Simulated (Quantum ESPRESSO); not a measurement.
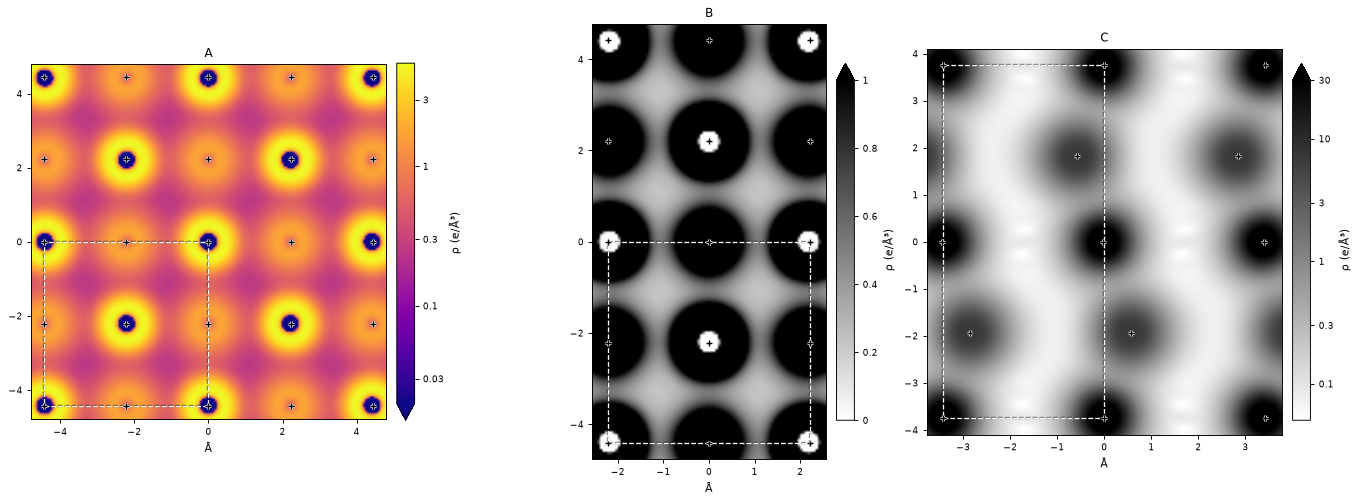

The valence charge density (pseudo) of 3 systems, each on a plane through atoms (crosses mark nuclei in the plane).

Theory: Kohn-Sham DFT of a periodic cell, PBEsol, GBRV 1.5 PBEsol in Quantum ESPRESSO.

System 1: TaN, the (010) plane of the conventional cell. Space group Fm-3m; a structure from a database of computed crystals, not necessarily the ambient phase; computed pressure about −11 GPa in this cell.

```
Ta N
1.0
     4.42265    0.00000    0.00000
     0.00000    4.42265    0.00000
     0.00000    0.00000    4.42265
Ta N
4 4
Cartesian
  2.2113 0.0000 0.0000
  0.0000 2.2113 0.0000
  0.0000 0.0000 2.2113
  2.2113 2.2113 2.2113
  0.0000 0.0000 0.0000
  2.2113 2.2113 0.0000
  2.2113 0.0000 2.2113
  0.0000 2.2113 2.2113
```

System 2: CuO, the (101) plane of the conventional cell. Space group Cc; not relaxed (largest force 0.8 eV/Å); computed pressure about −2 GPa in this cell.

```
CELL_PARAMETERS angstrom
4.68930 0.00000 0.00000
0.00000 3.42680 0.00000
-0.86055 0.00000 5.05944
ATOMIC_POSITIONS crystal
Cu 0.25000 0.75320 0.50000
Cu 0.75000 0.25320 0.50000
Cu 0.25000 0.24680 0.00000
Cu 0.75000 0.74680 0.00000
O 0.48850 0.08290 0.75370
O 0.98850 0.58290 0.75370
O 0.48850 0.91710 0.25370
O 0.98850 0.41710 0.25370
```

System 3: TaC, the (010) plane of the conventional cell. Space group Fm-3m.

Which map belongs to which system?

Panel A is system 3, TaC: the plane holds Ta and C. Ta–C (2.22 Å): ρ at the midpoint is about 0.57 e/Å³. Panel B is system 1, TaN: the plane holds Ta and N. Ta–N (2.21 Å): the density is about 0.53 e/Å³ at the midpoint. Panel C is system 2, CuO: the plane holds Cu and O. Cu–O (1.91 Å): ρ is about 0.72 e/Å³ halfway.

Cost: 3 timed runs behind this (PBEsol single point; inputs of 2 to 4 atoms) needed 12 to 83 s of wall time each, on 2 MPI ranks of Arm Neoverse V1 or Arm Neoverse V2. The hosts were shared with other jobs, which can slow a run. Quantum ESPRESSO was version 7.5.
